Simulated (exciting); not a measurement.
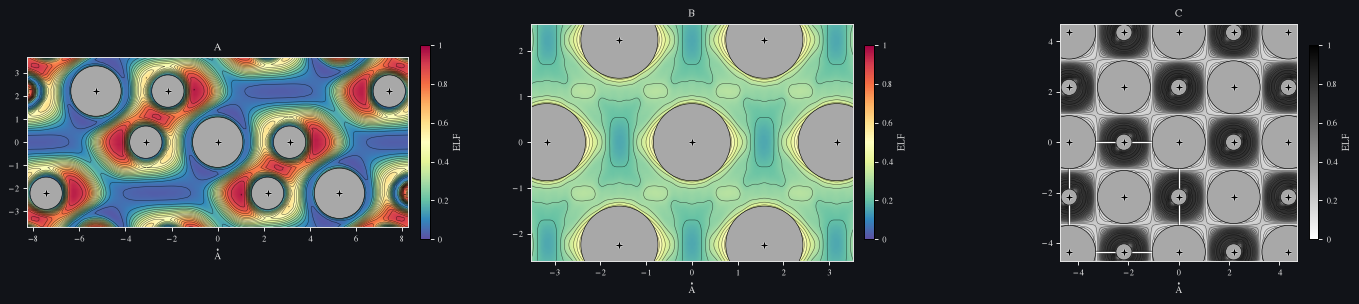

The electron localisation function of 3 systems, each on a plane through atoms (crosses mark nuclei in the plane; grey discs cover the cores).

The calculation used Kohn-Sham DFT of a periodic cell, PBE, all-electron LAPW+lo, shipped species files (exciting).

System 1: CaSi₂, the (110) plane of the conventional cell. Space group R-3m; a cell that goes back to a database of computed crystals (as listed there, or changed since), not necessarily the ambient phase.

System 2: Pt, the (011) plane of the conventional cell. Space group Im-3m; a cell that goes back to a database of computed crystals (as listed there, or changed since), not necessarily the ambient phase.

```
Pt
1.0
     1.82930   -1.29351    2.24043
     1.82930    2.58702    0.00000
    -1.82930    1.29351    2.24043
Pt
2
Cartesian
  0.0000 0.0000 0.0000
  0.9146 1.2935 2.2404
```

System 3: TaN, the (100) plane of the conventional cell. Space group Fm-3m.

```cif
data_structure
_symmetry_space_group_name_H-M 'P 1'
_symmetry_Int_Tables_number 1
_cell_length_a 4.3580
_cell_length_b 4.3580
_cell_length_c 4.3580
_cell_angle_alpha 90.000
_cell_angle_beta 90.000
_cell_angle_gamma 90.000
_cell_volume 82.77
loop_
_atom_site_label
_atom_site_type_symbol
_atom_site_fract_x
_atom_site_fract_y
_atom_site_fract_z
_atom_site_occupancy
Ta1 Ta 0.50000 0.00000 0.00000 1
Ta2 Ta 0.00000 0.50000 0.00000 1
Ta3 Ta 0.00000 0.00000 0.50000 1
Ta4 Ta 0.50000 0.50000 0.50000 1
N1 N 0.00000 0.00000 0.00000 1
N2 N 0.50000 0.50000 0.00000 1
N3 N 0.50000 0.00000 0.50000 1
N4 N 0.00000 0.50000 0.50000 1
```

> Which map belongs to which system?

Panel A is system 1, CaSi₂: the plane holds Ca and Si. Si–Si (2.41 Å): the ELF peaks at about 0.90 between the atoms. Panel B is system 2, Pt: the plane holds Pt. Pt–Pt (2.74 Å): the ELF is about 0.30 at the midpoint (no localised pair shows between them). Panel C is system 3, TaN: the plane holds Ta and N. Ta–N (2.18 Å): the ELF peaks at about 0.80 in the valence shell of N, 0.6 Å from its nucleus, and is about 0.15 at the midpoint (no shared electron pair shows on this line).

Cost: 3 timed runs behind this needed 64 s to 6.2 min of wall time each, on one thread of Arm Neoverse V1 or Arm Neoverse V2. Launch command of the longest: `OMP_NUM_THREADS=1 exciting_smp`. The hosts were shared with other jobs.
